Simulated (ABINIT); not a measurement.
```yaml
crystal:
  lattice:
    - [3.97537, 0.00000, 0.00000]
    - [-1.98769, 3.44277, 0.00000]
    - [0.00000, 0.00000, 15.74283]
  atoms:
    - { symbol: Ge, position: [0.00000, 0.00000, 0.20148] }
    - { symbol: Ge, position: [0.66667, 0.33333, 0.53481] }
    - { symbol: Ge, position: [0.33333, 0.66667, 0.86814] }
    - { symbol: Ge, position: [0.66667, 0.33333, 0.13186] }
    - { symbol: Ge, position: [0.33333, 0.66667, 0.46519] }
    - { symbol: Ge, position: [0.00000, 0.00000, 0.79852] }
    - { symbol: Ca, position: [0.00000, 0.00000, 0.00000] }
    - { symbol: Ca, position: [0.66667, 0.33333, 0.33333] }
    - { symbol: Ca, position: [0.33333, 0.66667, 0.66667] }
```

Space group R-3m; a structure from a database of computed crystals, not necessarily the ambient phase.

Computed with ABINIT, ABINIT Kohn-Sham DFT of a periodic cell, PBE, JTH PAW PBE v2.0.

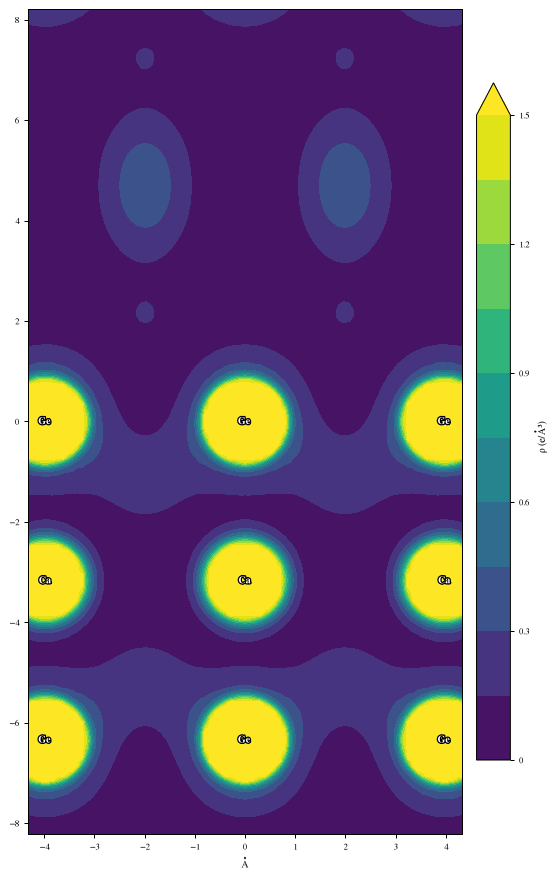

CaGe2. Valence pseudo-density on the (100) plane of the conventional cell.

### What do the fields say about this system?

Atoms in the plane: Ge and Ca.
Ca–Ge (3.17 Å): ρ at the midpoint is about 0.13 e/Å³.
Between the atoms the lowest density in this plane is 0.03 e/Å³.

Cost: the PBE single point behind this (3 atoms in its input) took 6.7 min of wall time on one thread of Arm Neoverse N1. The command was `abinit run.abi > log 2>&1`. The host was shared, so the time is rough.
